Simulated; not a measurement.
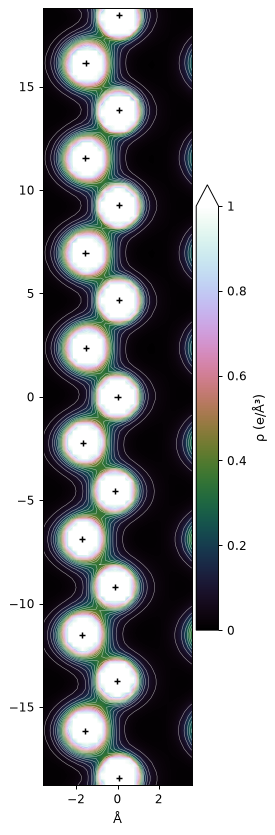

The valence electron density on a plane through atoms (crosses mark nuclei in the plane).

Method: DFT PBEsol, scalar-relativistic, plane waves, PAW.

Candidates:
A. Cd5In3Sb3Te5 (interface cell), a = 4.58 Å, b = 6.48 Å, c = 36.90 Å, α = 90.00°, β = 90.00°, γ = 90.00°. 
B. W, a = 3.15 Å, b = 3.15 Å, c = 3.15 Å, α = 90.00°, β = 90.00°, γ = 90.00°. Space group Im-3m; a generated structure, not necessarily the stable one.
C. Si2Ni, a = 5.39 Å, b = 5.39 Å, c = 5.39 Å, α = 90.00°, β = 90.00°, γ = 90.00°. Space group Fm-3m; computed without spin polarisation.

**Which system is this?**

Candidate A: Cd5In3Sb3Te5 on the (100) plane of the calculation cell, which holds Cd, Te, In and Sb. Cd–Sb (2.77 Å): ρ is about 0.36 e/Å³ halfway. In–Sb (2.81 Å): ρ at the midpoint is about 0.36 e/Å³.

Time and hardware: 3 timed runs behind this (PBEsol cell relaxation) took 2.8 s to 8.4 min of wall time each, on 8 threads of various AMD EPYC and Intel Xeon processors. The hosts were shared, and the program was a development build.
